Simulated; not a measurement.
Input file:

```
crystal:
  lattice:
    - [6.3365469518, 0.0, -4.4631407588]
    - [-6.3365469518, 0.0, -4.4631407588]
    - [0.0, 6.3365469518, 4.4631407588]
  atoms:
    - { symbol: Si, position: [0.25, 0.5, 0.25] }
    - { symbol: Al, position: [0.0027084671, 0.2527084671, 0.7513818825] }
    - { symbol: Al, position: [0.4972915329, 0.2486734154, 0.25] }
    - { symbol: Al, position: [-0.0013265846, 0.7472915329, 0.25] }
    - { symbol: Al, position: [0.75, 0.5, 0.75] }
    - { symbol: Al, position: [0.25, 0.0, 0.75] }
    - { symbol: Al, position: [0.75, 0.0, 0.25] }
    - { symbol: Al, position: [0.5013265846, 0.7513265846, 0.7486181175] }
    - { symbol: Ga, position: [0.0014731395, -0.000512454, 0.0018378772] }
    - { symbol: Ga, position: [0.750512454, 0.7523503312, 0.5019855935] }
    - { symbol: Ga, position: [0.2503647377, 0.7485268605, -0.0019855935] }
    - { symbol: Ga, position: [0.749487546, 0.2514731395, 0.0018378772] }
    - { symbol: Ga, position: [0.5023503312, 0.000512454, 0.5019855935] }
    - { symbol: Ga, position: [-0.0023503312, 0.4996352623, 0.4981621228] }
    - { symbol: Ga, position: [0.4985268605, 0.5003647377, -0.0019855935] }
    - { symbol: Ga, position: [0.2496352623, 0.2476496688, 0.4981621228] }
    - { symbol: "N", position: [0.0198127607, 0.2698127607, 0.0147789481] }
    - { symbol: "N", position: [0.7573878134, 0.0073878134, 0.502536666] }
    - { symbol: "N", position: [0.2554727379, 0.0047728834, 0.0006987353] }
    - { symbol: "N", position: [0.7547728834, 0.5054727379, 0.0006987353] }
    - { symbol: "N", position: [0.5047740026, 0.2540741482, 0.4993012647] }
    - { symbol: "N", position: [0.0040741482, 0.7547740026, 0.4993012647] }
    - { symbol: "N", position: [0.5048511474, 0.7548511474, -0.002536666] }
    - { symbol: "N", position: [0.2550338126, 0.5050338126, 0.4852210519] }
    - { symbol: "N", position: [0.2449661874, 0.7301872393, 0.25] }
    - { symbol: "N", position: [0.9952259974, 0.4945272621, 0.7493001455] }
    - { symbol: "N", position: [0.4801872393, 0.4949661874, 0.25] }
    - { symbol: "N", position: [0.9951488526, 0.9926121866, 0.25] }
    - { symbol: "N", position: [0.7452271166, 0.7459258518, 0.7506998545] }
    - { symbol: "N", position: [0.2445272621, 0.2452259974, 0.7493001455] }
    - { symbol: "N", position: [0.7426121866, 0.2451488526, 0.25] }
    - { symbol: "N", position: [0.4959258518, 0.9952271166, 0.7506998545] }
  host:
    lattice:
      - [3.1682734759, 0.0, 0.0]
      - [0.0, 3.1682734759, 0.0]
      - [0.0, 0.0, 4.4631407588]
    atoms:
      - { symbol: Al, position: [0.5, 0.5, 0.5] }
      - { symbol: Ga, position: [0.0, 0.0, 0.0] }
      - { symbol: "N", position: [0.5, 0.0, 0.7382749162] }
      - { symbol: "N", position: [0.0, 0.5, 0.2617250838] }
total_charge: 1
basis:
  ecutwfc: 420
  xc_grid: 2
kpoints:
  mp_grid: { grid: [2, 2, 2], shift: [0.0, 0.0, 0.0] }
hamiltonian:
  xc: pbe
scf:
  occupations: { method: gaussian, width: 0.01 }
output:
  forces: true
  stress: false
  eigenvalues: true
  charged_corrections:
    defect_position: [0.25, 0.5, 0.25]
    epsilon: [[9.6244, 0.0, 0.0], [0.0, 9.6244, 0.0], [0.0, 0.0, 9.6691]]
  write_density: true
  write_potential: true
  elf: true
  volumetric_format: npy
relax:
  adjacent_minimum: "off"
  f_tol: 0.025
  max_steps: 45
```

Command:

```sh
dft run input.yaml --threads 4 --pin off --max-ram 10240MiB --backend cpu --events-out ev --progress --plain --runs-dir out
```

The fields are those of the run's last geometry, not of the input's.

These are results of DFT PBE, scalar-relativistic, plane waves, PAW, not measurements.

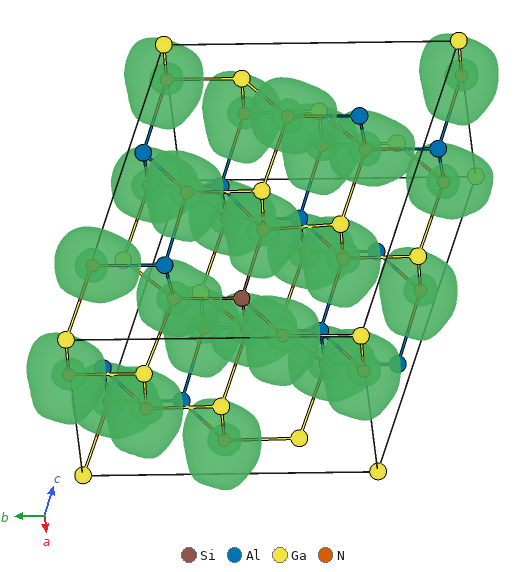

Al$_{7}$Ga$_{8}$SiN$_{16}$ (cell charge +1, with a compensating background) (cell with a defect). Isosurface of the ELF at 0.65 (green), seen at an oblique angle. Only the valence region is drawn (cores and ρ < 0.01 e/Å³ removed). Sticks mark near contacts.

Core electrons are frozen (PAW), and the valence fields are smoothed inside the atomic spheres.

**Describe the localisation domains.**

The surface consists of 16 regions on N in which the atom's valence shell and bonds are merged, counted in one cell of 32 atoms. Regions shared between cells count once. Along the contacts the grid gives the following. Si–N (1.80 Å): the ELF peaks at about 0.90 between the atoms; a polar covalent bond. Al–N (1.90 Å): the ELF peaks at about 0.90 between the atoms: a shared but strongly polarised pair.

Timing: the PBE relaxation behind this (32 atoms in its input) needed 11 s on 4 threads of Intel Xeon at 2.7 GHz, with a peak memory of 1.3 GiB. The machine was shared, and the program was a development build.
